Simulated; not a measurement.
# A series of single points on AlGaAs₂

System: AlGaAs₂ (P1, 4 atoms in the cell).
Method: DFT LDA, scalar-relativistic, plane waves, PAW, no spin polarisation.

The 6 runs differ only in the geometry, by a shift of atoms along one path in a fixed cell. The shift s is measured from run 4: As4 moves along the Cartesian direction (−1.00, 0.00, 0.00), and Al1, Ga2 and As3 with it in fixed proportion. The structure derives from a Materials Project entry.

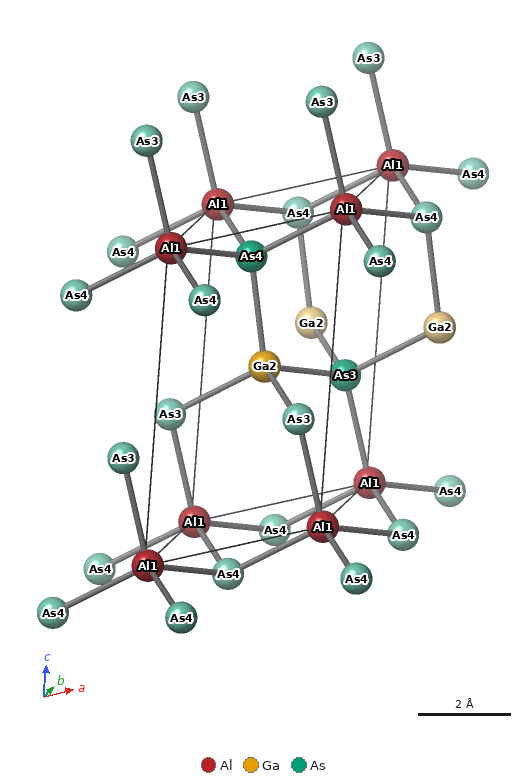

Figure 1. The structure of run 4 (ball-and-stick view of the cell of the calculation, set on other vectors, seen slightly off an axis; neighbours outside the cell are drawn fainter; atoms are numbered from 1 in the order of the input). An atom can appear more than once, as a periodic image.

**Input of run 4**
```yaml
crystal:
  lattice:
    - [2.0056614335, 1.1579691685, 6.5458783057]
    - [-2.0056614335, 1.1579691685, 6.5458783057]
    - [0.0, -2.3159383371, 6.5458783057]
  atoms:
    - { symbol: Al, position: [1.0181584399, 0.9813593201, 0.99975888] }
    - { symbol: Ga, position: [0.4865805979, 0.5136773021, 0.50012895] }
    - { symbol: As, position: [0.1121291974, 0.1375592826, 0.12484424] }
    - { symbol: As, position: [0.6439660039, 0.6065718561, 0.62526893] }
basis:
  ecutwfc: 420
kpoints:
  mp_grid: { grid: [12, 12, 12] }
hamiltonian:
  xc: lda
scf:
  occupations: { method: gaussian, width: 0.05 }
output:
  forces: true
  stress: true
  eigenvalues: true
```

Command:
```bash
dft run input.yaml --threads 2 --pin off --max-ram 5120MiB --backend cpu --events-out ev --progress --plain --runs-dir out
```

Lattice vectors (Å) and fractional positions of run 4:
```
   2.005661    1.157969    6.545878
  -2.005661    1.157969    6.545878
   0.000000   -2.315938    6.545878
Al  1.018158  0.981359  0.999759
Ga  0.486581  0.513677  0.500129
As  0.112129  0.137559  0.124844
As  0.643966  0.606572  0.625269
```

Run 5 differs from it as follows:
```diff
-    - { symbol: Al, position: [1.0181584399, 0.9813593201, 0.99975888] }
-    - { symbol: Ga, position: [0.4865805979, 0.5136773021, 0.50012895] }
-    - { symbol: As, position: [0.1121291974, 0.1375592826, 0.12484424] }
-    - { symbol: As, position: [0.6439660039, 0.6065718561, 0.62526893] }
+    - { symbol: Al, position: [1.0058920666, 0.9936256934, 0.99975888] }
+    - { symbol: Ga, position: [0.4956128326, 0.5046450674, 0.50012895] }
+    - { symbol: As, position: [0.1206058925, 0.1290825875, 0.12484424] }
+    - { symbol: As, position: [0.631501288, 0.619036572, 0.62526893] }
```

**Results, with one run withheld**

| run | shift s of As4 (Å) | free energy per atom, from the lowest run given (meV) | pressure (GPa) | gap on the mesh (eV) | force along the path (eV/Å) |
| --- | --- | --- | --- | --- | --- |
| 1 | −0.1000 | 9.25 | −2.25 | 0.64 | 0.528 |
| 2 | −0.0750 | 6.20 | −2.19 | 0.66 | 0.447 |
| 3 | −0.0500 | 3.65 | −2.14 | 0.67 | 0.368 |
| 4 | 0.0000 | 0.00 | −2.06 | 0.69 | 0.217 |
| 5 | 0.0500 | ? | ? | ? | ? |
| 6 | 0.1750 | 1.59 | −2.10 | 0.68 | −0.292 |

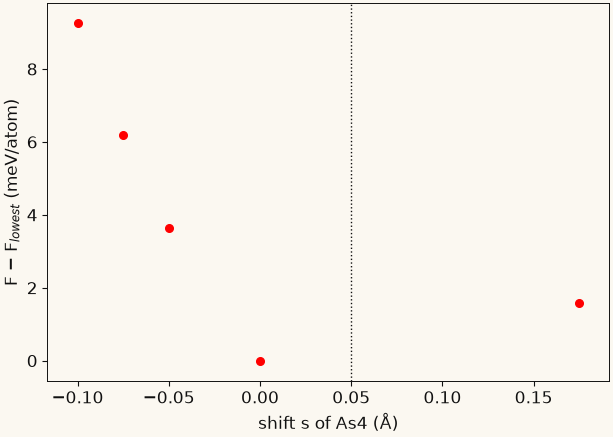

Figure 2. Free energy per atom of the runs given; the dotted line marks run 5.

What should run 5 give?

A cubic polynomial in the coordinate, fitted to the 5 runs given, misses them by under 0.01 meV per atom. With x = s + 0.0100, it reads F = 0.5772 − 61.483 x + 379.15 x² − 93.073 x³ (meV per atom). At run 5 it gives −1.77 meV per atom, and the run itself gives −1.80. The slope of the fit gives a force −dF/ds of 0.068 eV/Å along the path (summed over the atoms that move), and the printed forces give 0.072 eV/Å. The fit has its minimum at s = 0.0737 Å. The gap on the mesh lies between 0.64 eV (run 1) and 0.69 eV (run 5); run 5 has 0.69 eV. These are gaps of this functional on this mesh, which can miss the band edges; they aren't the measured gap.

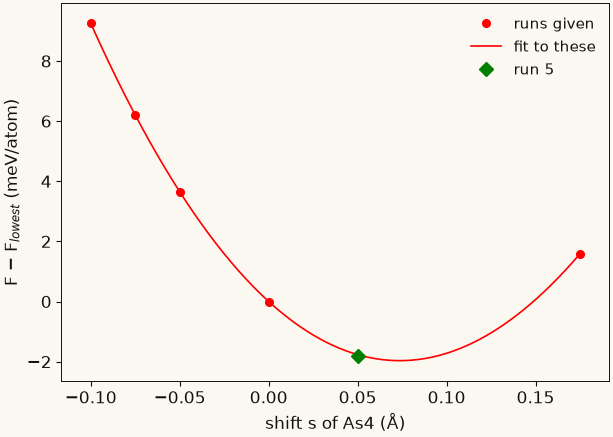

Figure 3. The fit and the withheld run.

**Output, shortened to warnings, some set-up lines, iterations and results (run 5)**
```
Basis set: ecut = 420 eV, 1779 PW (Γ), FFT grids on a1−a3, a2−a3, a3
Symmetry: 1 space group operations
k-points: 868 of 1728 (time reversal used)
Initial density: superposition of atomic densities (neutral atoms: chi_scale 0, normalization atom), corrected by the library's trained network
[...]
SCF iter   1: F=—  HF=-13768.762618 eV  |F-HF|=—  |Δ(HF+E_count)|=         —  Δρ=4.68e-3  dr2=1.67e-2  ethr=1.77e-3  ⟨swp⟩=6.1  Hψ=106258  notcnv=0
SCF iter   2: F=—  HF=-13768.757346 eV  |F-HF|=—  |Δ(HF+E_count)|=   5.27e-3  Δρ=2.64e-3  dr2=4.09e-3  ethr=3.62e-5  ⟨swp⟩=1.1  Hψ=31335  notcnv=0  defer=53
SCF iter   3: F=—  HF=-13768.756800 eV  |F-HF|=—  |Δ(HF+E_count)|=   5.46e-4  Δρ=5.94e-4  dr2=3.39e-4  ethr=8.90e-6  ⟨swp⟩=2.0  Hψ=33428  notcnv=0
SCF iter   4: F=—  HF=-13768.756707 eV  |F-HF|=—  |Δ(HF+E_count)|=   9.32e-5  Δρ=2.34e-4  dr2=5.43e-5  ethr=7.37e-7  ⟨swp⟩=2.0  Hψ=34720  notcnv=0
SCF iter   5: F=—  HF=-13768.756681 eV  |F-HF|=—  |Δ(HF+E_count)|=   2.55e-5  Δρ=8.15e-5  dr2=7.10e-6  ethr=1.18e-7  ⟨swp⟩=2.0  Hψ=32403  notcnv=0
SCF iter   6: F=—  HF=-13768.756683 eV  |F-HF|=—  |Δ(HF+E_count)|=   1.71e-6  Δρ=1.38e-5  dr2=2.30e-7  ethr=1.54e-8  ⟨swp⟩=2.0  Hψ=28569  notcnv=0
SCF iter   7: F=-13768.756683 eV  HF=-13768.756683 eV  |F-HF|=2.30e-8  |Δ(HF+E_count)|=   1.82e-8  Δρ=4.28e-6  dr2=1.94e-8  ethr=2.17e-10  ⟨swp⟩=4.9  Hψ=96187  notcnv=0
SCF 1 converged in 7 iterations: F = -13768.756683 eV  dr2 = 1.94e-8
SCF converged after 7 iterations
Free energy (F): -13768.756683 eV
Harris-Foulkes:  -13768.756683 eV  (|F-HF|=2.30e-8)
Internal energy: -13768.756683 eV  (E = F + TS)
E sigma→0 (E₀):  -13768.756683 eV
Fermi energy:    7.250952 eV
--- Per-component energies (eV) ---
  E_band       = -606.827735
  E_kinetic    = 347.045065
  E_local      = -6415.680476  (includes V_loc(G=0)·N_el)
  E_nonlocal   = -892.606841
  E_hartree    = 3283.528738
  E_xc         = -266.023164
  E_vxc        = -247.067999  (∫ρ·V_xc dr)
  E_paw        = -5864.364710  (= ΣΔE_a)
  E_vpaw       = 34.427421  (= ΣTr[D̂ρ^β])
  E_aug_tail   = -0.000131  (compensation charges beyond the density's cutoff)
  E_ewald      = -3966.589820
  E_core_change = 5.934657  (= ΣΔE_core)
  E_smearing   = -0.000000  (= −TS)
  E_closure    = 0.000000  (closes the sum)
  Σ components = -13768.756683   (vs F -13768.756683, Δ=0.00e0)
--- Forces (eV/Å), atoms counted from 1 ---
  atom   1  Al    -0.01108899    -0.00009069    -0.01997698
  atom   2  Ga     0.02104510    -0.00017498     0.01619958
  atom   3  As     0.02124455     0.00017227     0.05891681
  atom   4  As    -0.03120383     0.00009430    -0.05513963
  max |Σ_I F_I| component: 3.18e-6 eV/Å
--- Stress (GPa, compression-positive) ---
       -2.041432      -0.009043      -0.008716
       -0.009043      -2.036103      -0.001177
       -0.008716      -0.001177      -1.996545
  P = ⅓ Tr σ = -2.0247 GPa (-20.247 kbar)
```

Run times: 6 timed runs behind this (LDA single point; inputs of 4 atoms) took 91 to 94 s of wall time each (median 92 s), on 2 threads of Arm Neoverse V1. The hosts were shared, so the times are rough. The program was a development build.
